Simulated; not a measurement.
System: SnSe, space group P4/nmm (No. 129).

Starting cell:
```cif
data_structure
_symmetry_space_group_name_H-M 'P 1'
_symmetry_Int_Tables_number 1
_cell_length_a 4.2853
_cell_length_b 4.2853
_cell_length_c 10.9907
_cell_angle_alpha 90.000
_cell_angle_beta 90.000
_cell_angle_gamma 90.000
_cell_volume 201.83
loop_
_atom_site_label
_atom_site_type_symbol
_atom_site_fract_x
_atom_site_fract_y
_atom_site_fract_z
_atom_site_occupancy
Sn1 Sn 0.00000 0.50000 0.62777 1
Sn2 Sn 0.50000 0.00000 0.37223 1
Se1 Se 0.00000 0.50000 0.38396 1
Se2 Se 0.50000 0.00000 0.61604 1
```

How it was computed, with an electronic-structure code: all-electron LAPW DFT, no spin polarisation; energies at scaled volumes of the given cell, shape and fractions fixed, counted from the fit's minimum, third-order Birch-Murnaghan fit. Level: PBEsol.

- k mesh: 6×6×3
- occupations: Fermi–Dirac
- smearing width: 0.05 eV
- potentials: all electron LAPW, scalar relativistic
- program settings: basis error eV/atom 0.001

What does the calculation give for the energy and pressure against volume? The volume takes the values 47.43, 48.44, 49.45, 50.46, 51.47, 52.48, 53.49 Å³/atom.

A third-order Birch–Murnaghan fit gives V0 = 49.18 Å³/atom, B0 = 28.5 GPa and B′ = 4.4. The energy is 5.90 meV/atom at volume 47.43 Å³/atom and 28.84 meV/atom at 53.49 Å³/atom; the lowest computed point is at volume 49.45 Å³/atom (0.13 meV/atom), and no other minimum shows. The pressure falls from 1.12 GPa at volume 47.43 Å³/atom to −1.99 GPa at 53.49 Å³/atom, and changes sign near 49.2 Å³/atom.

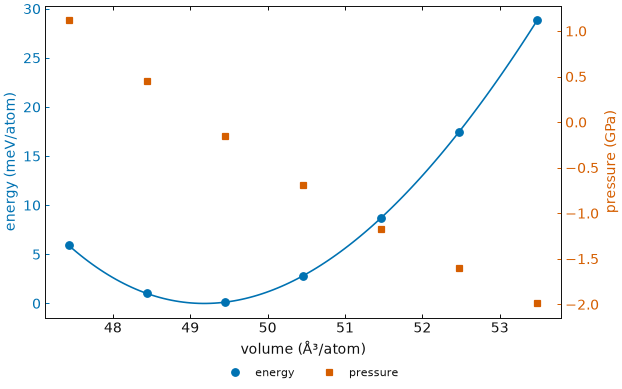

Caveats: the atomic fractions, and in a volume scan the shape, are frozen while scaling, which makes layered, chain and framework solids too stiff.

The PBEsol equation of state behind this (4 atoms in its input) took 3 min of wall time on 2 threads of Intel Xeon Platinum 8259CL (Skylake/Cascade Lake). The host was shared, so the time is rough. The program was a development build.
